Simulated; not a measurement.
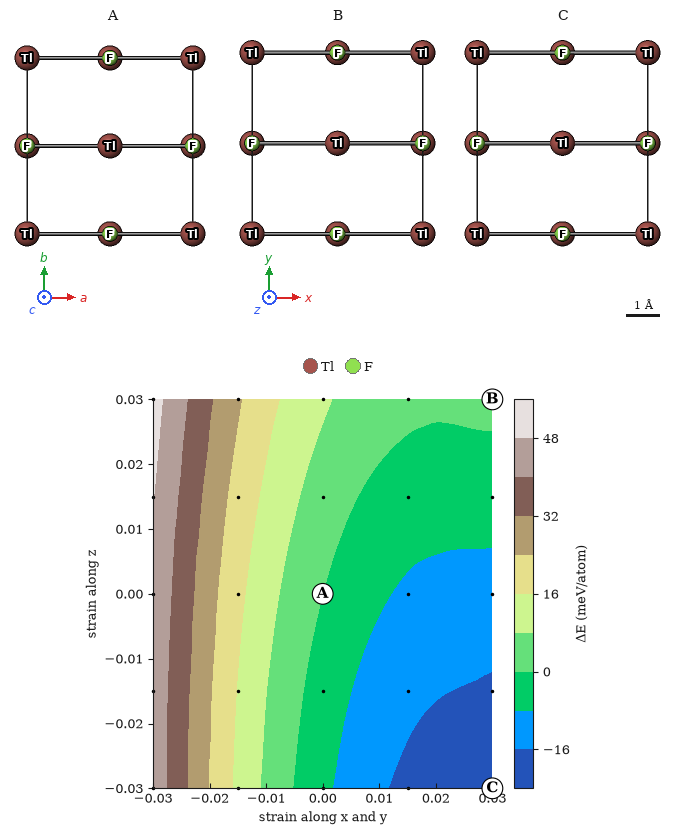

A crystal of TlF (Fmmm): the cell is strained equally along x and y and separately along z, with the atoms kept at their fractional coordinates. x, y and z are the Cartesian axes of the input. The map is interpolated between the computed points (dots). The lettered frames are marked on it. A ball-and-stick model of the conventional cell (4 times the calculation's cell), seen along the c axis. Lengths and directions refer to the drawn axes.

All numbers below come from DFT r2SCAN, scalar-relativistic, plane waves, PAW. Settings: plane-wave cutoff 500 eV; k-point mesh 8 × 8 × 8; occupations gaussian; smearing width 0.05 eV; no spin polarisation. Energies (free energies at the smearing named) are counted from the cell as listed in its source, which wasn't relaxed.

**Describe the energy landscape.**

In pairs of (strain along x and y; strain along z): the lowest computed point lies at (0.030, −0.030) (−22.2 meV/atom), the highest at (−0.030, 0.030) (51.0 meV/atom). It lies on the edge of the grid, so the true minimum may be outside the range scanned. The pressure runs from −1.6 GPa at (0.030, 0.030) to 6.5 GPa at (−0.030, −0.030). The frames lie at A (0.000, 0.000): 0.0 meV/atom, B (0.030, 0.030): 2.3 meV/atom, C (0.030, −0.030): −22.2 meV/atom.

The computed points:

Rows: strain along x and y; columns: strain along z; values in meV/atom.

```csv
,−0.030,−0.015,0.000,0.015,0.030
−0.030,45.1,45.1,46.2,48.2,51.0
−0.015,14.2,15.6,17.9,21.1,24.9
0.000,−6.2,−3.6,0.0,4.3,9.2
0.015,−17.9,−14.0,−9.2,−3.8,2.1
0.030,−22.2,−17.1,−11.2,−4.6,2.3
```

Cost: 25 of the runs behind this (r2SCAN single point; inputs of 2 atoms) needed 7.6 to 11 s of wall time each (median 8.5 s), on one thread of Arm Neoverse V1. Launch command: `dft run input.yaml --threads 1 --pin off --max-ram 2560MiB --backend cpu --events-out ev --progress --plain --runs-dir out`. The hosts were shared, so the times are rough. The program was a development build.
